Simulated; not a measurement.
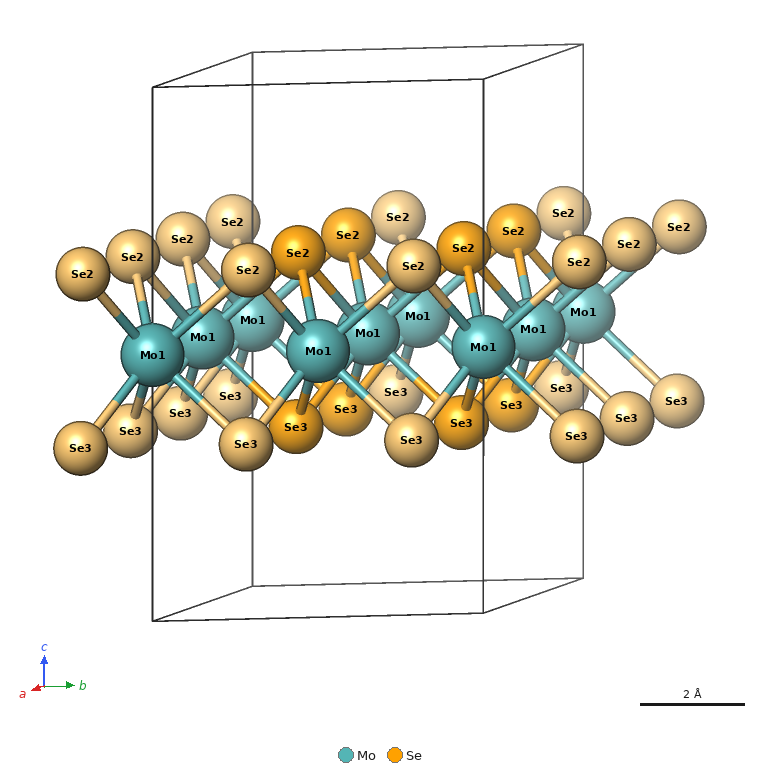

Fig. 1: The structure (ball-and-stick view of the 2 × 2 repeat of the cell, with the vacuum cut short, seen slightly off an axis; neighbours outside the cell are drawn fainter; atoms are numbered from 1 in the order of the input). Near neighbours in the crystal (not all of them lie inside the picture): Mo has 6 Se at 2.53 to 2.59 Å; Se has 3 Mo at 2.53 to 2.59 Å.

**MoSe₂: one change and its effect**

System: MoSe₂ (3 atoms in the cell).
Method of run A: DFT PBE+D3(BJ), scalar-relativistic, plane waves, PAW, no spin polarisation.

The structure derives from a Materials Project entry. Text and figures count atoms from 1; the logs count them from 0 in places.

The input, run A:
```yaml
crystal:
  lattice:
    - [3.2828540775, 0.0, 0.0]
    - [-1.6414270388, 2.843035028, 0.0]
    - [0.0, 0.0, 17.5779173071]
  atoms:
    - { symbol: Mo, position: [0.0, 0.0, 0.0] }
    - { symbol: Se, position: [0.3412405343, 0.6824810685, 0.0975427816] }
    - { symbol: Se, position: [0.3333333333, 0.6666666667, 0.9047174727] }
basis:
  ecutwfc: 420
kpoints:
  mp_grid: { grid: [9, 9, 2] }
hamiltonian:
  xc: pbe
  dispersion: d3bj
scf:
  occupations: { method: gaussian, width: 0.05 }
output:
  forces: true
  stress: true
  eigenvalues: true
```

Command:
```bash
dft run input.yaml --threads 1 --pin off --max-ram 2560MiB --backend cpu --events-out ev --progress --plain --runs-dir out
```

Hardware: 1 thread of Intel Xeon @ 2.50GHz (Skylake/Cascade Lake), 64 GiB of memory available, shared host.

Output, shortened to warnings, some set-up lines, iterations and results (run A):
```
Basis set: ecut = 420 eV, 3263 PW (Γ), exchange–correlation on 48×48×240 points (8 copies of the dense FFT grid, shifted against one another)
Symmetry: 2 space group operations
k-points: 50 of 162 (time reversal used)
Initial density: superposition of atomic densities (neutral atoms: chi_scale 0, normalization atom), corrected by the library's trained network
[...]
SCF iter   1: F=—  HF=-15897.234717 eV  |F-HF|=—  |Δ(HF+E_count)|=         —  Δρ=3.11e-3  dr2=7.44e-3  ethr=1.77e-3  ⟨swp⟩=8.6  Hψ=6654  notcnv=0
SCF iter   2: F=—  HF=-15897.242731 eV  |F-HF|=—  |Δ(HF+E_count)|=   8.01e-3  Δρ=2.72e-3  dr2=3.29e-2  ethr=1.62e-5  ⟨swp⟩=2.9  Hψ=2800  notcnv=0  defer=50
SCF iter   3: F=—  HF=-15897.240557 eV  |F-HF|=—  |Δ(HF+E_count)|=   2.17e-3  Δρ=1.70e-3  dr2=8.11e-3  ethr=1.62e-5  ⟨swp⟩=2.0  Hψ=1903  notcnv=0  defer=50
SCF iter   4: F=—  HF=-15897.241251 eV  |F-HF|=—  |Δ(HF+E_count)|=   6.94e-4  Δρ=6.62e-4  dr2=3.15e-3  ethr=1.62e-5  ⟨swp⟩=2.0  Hψ=1464  notcnv=0
SCF iter   5: F=—  HF=-15897.241094 eV  |F-HF|=—  |Δ(HF+E_count)|=   1.57e-4  Δρ=1.82e-4  dr2=3.61e-5  ethr=6.85e-6  ⟨swp⟩=2.0  Hψ=1475  notcnv=0
SCF iter   6: F=—  HF=-15897.241099 eV  |F-HF|=—  |Δ(HF+E_count)|=   5.35e-6  Δρ=8.44e-5  dr2=5.02e-6  ethr=7.84e-8  ⟨swp⟩=2.5  Hψ=1881  notcnv=0
SCF iter   7: F=—  HF=-15897.241103 eV  |F-HF|=—  |Δ(HF+E_count)|=   3.86e-6  Δρ=1.91e-5  dr2=4.82e-7  ethr=1.09e-8  ⟨swp⟩=2.0  Hψ=1993  notcnv=0
SCF iter   8: F=-15897.241103 eV  HF=-15897.241103 eV  |F-HF|=1.00e-7  |Δ(HF+E_count)|=   2.26e-7  Δρ=5.21e-6  dr2=1.83e-8  ethr=2.17e-10  ⟨swp⟩=7.6  Hψ=6033  notcnv=0
SCF 1 converged in 8 iterations: F = -15897.241103 eV  dr2 = 1.83e-8
SCF converged after 8 iterations
Free energy (F): -15897.241103 eV
Harris-Foulkes:  -15897.241103 eV  (|F-HF|=1.00e-7)
Internal energy: -15897.241103 eV  (E = F + TS)
E sigma→0 (E₀):  -15897.241103 eV
Fermi energy:    1.925014 eV
--- Per-component energies (eV) ---
  E_band       = -1315.154077
  E_kinetic    = 678.494936
  E_local      = -35282.772110  (includes V_loc(G=0)·N_el)
  E_nonlocal   = -1047.962314
  E_hartree    = 17234.838684
  E_xc         = -392.384623
  E_vxc        = -426.019571  (∫ρ·V_xc dr)
  E_paw        = -7024.169420  (= ΣΔE_a)
  E_vpaw       = 293.435445  (= ΣTr[D̂ρ^β])
  E_aug_tail   = -0.001139  (compensation charges beyond the density's cutoff)
  E_ewald      = 9937.754649
  E_disp       = -1.039767  (pairwise vdW)
  E_smearing   = -0.000000  (= −TS)
  E_closure    = 0.000000  (closes the sum)
  Σ components = -15897.241103   (vs F -15897.241103, Δ=0.00e0)
--- Forces (eV/Å), atoms counted from 1 ---
  atom   1  Mo    -0.00000000     0.35261531     0.48996050
  atom   2  Se     0.00000000    -0.33153680    -0.54741049
  atom   3  Se     0.00000000    -0.02108334     0.05743009
  max |Σ_I F_I| component: 1.99e-5 eV/Å
--- Stress (GPa, compression-positive) ---
       -0.243421       0.000000       0.000000
        0.000000      -0.473279      -0.520645
        0.000000      -0.520645      -1.023172
  P = ⅓ Tr σ = -0.5800 GPa (-5.800 kbar)
```

Run B used a changed input.

The two runs side by side:

| quantity | run A | run B |
| --- | --- | --- |
| outcome | converged | converged |
| free energy per atom (eV) | −5299.0804 | −5297.4279 |
| gap on the mesh (eV) | 1.56 | 1.43 |
| pressure (GPa) | −0.58 | −0.63 |
| largest force (eV/Å) | 0.640 | 0.661 |
| SCF iterations | 8 | 12 |
| irreducible k-points | 50 | 50 |
| plane waves at Γ | 3263 | 3263 |
| wall time (shared host) | 16 s | 34 s |

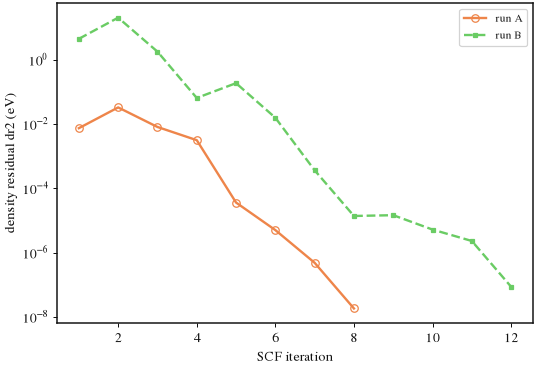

Fig. 2: Convergence of the two runs: density residual dr2 against the SCF iteration. Run A takes 8 iterations in all, and run B takes 12.

What was changed in the input?

The change (lines with − go, lines with + come):
```diff
+  hubbard: { sites: [{ species: Mo, l: d, u_eff: 4.0 }], double_counting: fll }
```

The total energies belong to different models, so their difference says nothing on which is more stable or more accurate. The gap on the mesh goes from 1.56 to 1.43 eV. The largest force goes from 0.640 to 0.661 eV/Å. The SCF takes 12 iterations against 8. On the same kind of shared host run B took about 2.1 times as long.

Output, shortened to warnings, some set-up lines, iterations and results (run B):
```
Basis set: ecut = 420 eV, 3263 PW (Γ), exchange–correlation on 48×48×240 points (8 copies of the dense FFT grid, shifted against one another)
Symmetry: 2 space group operations
k-points: 50 of 162 (time reversal used)
Initial density: superposition of atomic densities (neutral atoms: chi_scale 0, normalization atom)
[...]
SCF iter   1: F=—  HF=-15893.253210 eV  |F-HF|=—  |Δ(HF+E_count)|=         —  Δρ=4.29e-2  dr2=4.48e0  ethr=3.10e-3  ⟨swp⟩=8.7  Hψ=6727  notcnv=0
SCF iter   2: F=—  HF=-15894.488558 eV  |F-HF|=—  |Δ(HF+E_count)|=    1.24e0  Δρ=6.30e-2  dr2=2.04e1  ethr=3.10e-3  ⟨swp⟩=3.5  Hψ=3681  notcnv=0  defer=50  recentre
SCF iter   3: F=—  HF=-15892.557935 eV  |F-HF|=—  |Δ(HF+E_count)|=    1.93e0  Δρ=2.56e-2  dr2=1.79e0  ethr=3.10e-3  ⟨swp⟩=3.0  Hψ=3178  notcnv=0  defer=48
SCF iter   4: F=—  HF=-15892.280436 eV  |F-HF|=—  |Δ(HF+E_count)|=   2.77e-1  Δρ=6.43e-3  dr2=6.48e-2  ethr=3.10e-3  ⟨swp⟩=2.0  Hψ=2156  notcnv=0  defer=50
SCF iter   5: F=—  HF=-15892.298871 eV  |F-HF|=—  |Δ(HF+E_count)|=   1.84e-2  Δρ=4.80e-3  dr2=1.87e-1  ethr=1.41e-4  ⟨swp⟩=3.0  Hψ=2117  notcnv=0  defer=50
SCF iter   6: F=—  HF=-15892.285935 eV  |F-HF|=—  |Δ(HF+E_count)|=   1.29e-2  Δρ=2.27e-3  dr2=1.57e-2  ethr=1.41e-4  ⟨swp⟩=2.4  Hψ=1853  notcnv=0  defer=50
SCF iter   7: F=—  HF=-15892.283626 eV  |F-HF|=—  |Δ(HF+E_count)|=   2.31e-3  Δρ=4.36e-4  dr2=3.64e-4  ethr=3.41e-5  ⟨swp⟩=2.0  Hψ=1917  notcnv=0  defer=50
SCF iter   8: F=—  HF=-15892.283768 eV  |F-HF|=—  |Δ(HF+E_count)|=   1.42e-4  Δρ=1.38e-4  dr2=1.38e-5  ethr=7.91e-7  ⟨swp⟩=2.3  Hψ=1804  notcnv=0  defer=50
SCF iter   9: F=—  HF=-15892.283741 eV  |F-HF|=—  |Δ(HF+E_count)|=   2.74e-5  Δρ=6.67e-5  dr2=1.46e-5  ethr=2.99e-8  ⟨swp⟩=2.1  Hψ=2538  notcnv=0  defer=50
SCF iter  10: F=—  HF=-15892.283742 eV  |F-HF|=—  |Δ(HF+E_count)|=   1.61e-6  Δρ=3.60e-5  dr2=5.21e-6  ethr=2.99e-8  ⟨swp⟩=2.1  Hψ=1644  notcnv=0  defer=50
SCF iter  11: F=—  HF=-15892.283742 eV  |F-HF|=—  |Δ(HF+E_count)|=   2.86e-8  Δρ=1.65e-5  dr2=2.30e-6  ethr=1.13e-8  ⟨swp⟩=2.0  Hψ=1706  notcnv=0  defer=50
SCF iter  12: F=-15892.283742 eV  HF=-15892.283742 eV  |F-HF|=3.84e-8  |Δ(HF+E_count)|=   3.23e-7  Δρ=5.92e-6  dr2=8.66e-8  ethr=2.17e-10  ⟨swp⟩=11.5  Hψ=7301  notcnv=0
SCF 1 converged in 12 iterations: F = -15892.283742 eV  dr2 = 8.66e-8
SCF converged after 12 iterations
Free energy (F): -15892.283742 eV
Harris-Foulkes:  -15892.283742 eV  (|F-HF|=3.84e-8)
Internal energy: -15892.283742 eV  (E = F + TS)
E sigma→0 (E₀):  -15892.283742 eV
Fermi energy:    1.762944 eV
--- Per-component energies (eV) ---
  E_band       = -1314.988557
  E_kinetic    = 678.663935
  E_local      = -35283.811525  (includes V_loc(G=0)·N_el)
  E_nonlocal   = -1047.853252
  E_hartree    = 17235.671924
  E_xc         = -392.393707
  E_vxc        = -426.032166  (∫ρ·V_xc dr)
  E_hubbard    = 4.944763  (on-site DFT+U / exact-exchange correction)
  E_vhub       = -0.677660  (the Hubbard potential's part of the band-sum identity)
  E_paw        = -7024.219624  (= ΣΔE_a)
  E_vpaw       = 293.363183  (= ΣTr[D̂ρ^β])
  E_aug_tail   = -0.001139  (compensation charges beyond the density's cutoff)
  E_ewald      = 9937.754649
  E_disp       = -1.039767  (pairwise vdW)
  E_smearing   = -0.000000  (= −TS)
  E_closure    = -0.000000  (closes the sum)
  Σ components = -15892.283742   (vs F -15892.283742, Δ=0.00e0)
--- Forces (eV/Å), atoms counted from 1 ---
  atom   1  Mo    -0.00000000     0.33045431     0.48837429
  atom   2  Se     0.00000000    -0.31616112    -0.58044975
  atom   3  Se     0.00000000    -0.01422618     0.09218353
  max |Σ_I F_I| component: 1.08e-4 eV/Å
--- Stress (GPa, compression-positive) ---
       -0.286325       0.000000       0.000000
        0.000000      -0.469204      -0.506117
        0.000000      -0.506116      -1.135428
  P = ⅓ Tr σ = -0.6303 GPa (-6.303 kbar)
Occupation matrices written to [file]
```
